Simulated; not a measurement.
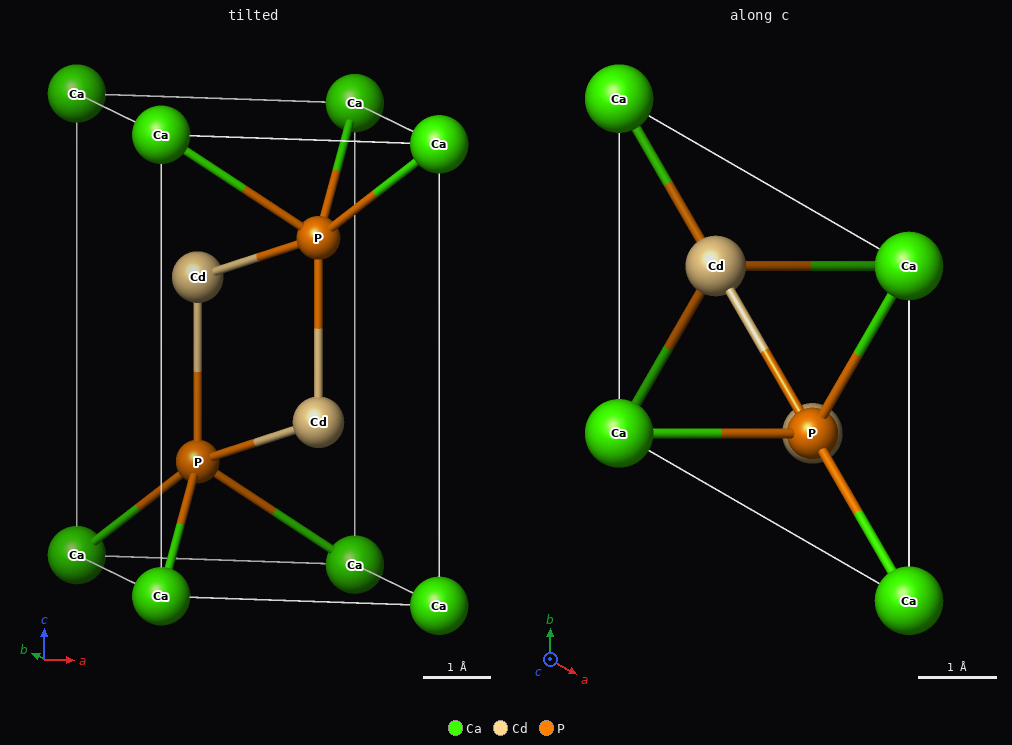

Ball-and-stick model, viewed slightly off an axis and along the c axis. The conventional unit cell is outlined; an atom on or near a face, edge or corner is repeated at each equivalent position. Cell: a = 4.31 Å, b = 4.31 Å, c = 7.06 Å, α = 90.00°, β = 90.00°, γ = 120.00°.

The model was built from a structure as deposited in the Crystallography Open Database. Earlier steps of the study may have refined or changed the cell and positions. It was run through an electronic-structure code as a DFT input.

Caption:

Answer. The formula is CaCd2P2. Space group P-3m1 (No. 164), lattice primitive hexagonal. The arrangement is known as CaAl₂Si₂ type. The cell comprises 1 formula unit: 1 Ca, 2 Cd, 2 P. The coordination shell of Ca holds six P in an octahedral arrangement at about 3.0 Å. Cd is linked to four P in a distorted tetrahedral arrangement at about 2.6 to 2.8 Å. P is coordinated by four Cd and three Ca (about 2.6 to 2.8 Å to Cd, 3.0 Å to Ca). With all bonds counted the structure is a three-dimensional framework. Leaving out the bonds to Ca, what remains is CdP layers parallel to (001).

Results below were computed with DFT PBEsol, scalar-relativistic, plane waves, PAW; the settings were cutoff 420 eV, k-point mesh 9×9×4, Gaussian smearing of 0.02 eV, no spin polarisation.

How large a gap does the method give, if there is one?

Answer. A semiconductor at this level, with a gap of 0.72 eV, direct.

Predict the Bader charges.

Answer. Ca +1.41 e; Cd +0.45 e; P -1.16 e.

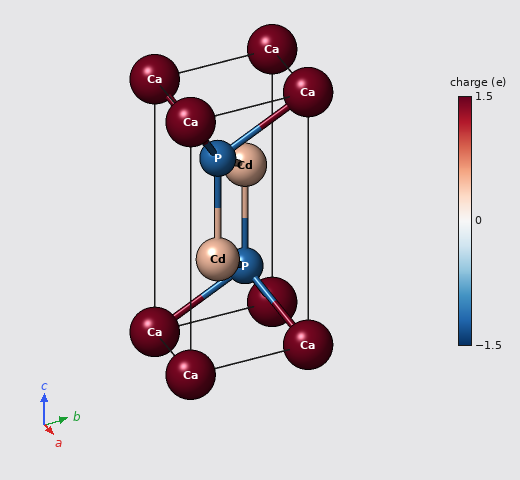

The atoms coloured by those charges. The run's cell of 5 atoms is drawn.

Is this the optimised geometry for these settings?

Answer. No. The largest force is 0.14 eV/Å, on P. The pressure is -3.0 GPa, so the cell would contract.

Timing: the PBEsol single point behind this (5 atoms in its input) took 78 s of wall time on one thread of Arm Neoverse V1. Launch command: `dft run input.yaml --threads 1 --pin off --max-ram 2560MiB --backend cpu --events-out ev --progress --plain --runs-dir out`. The host was shared, so the time is rough. The program was a development build.
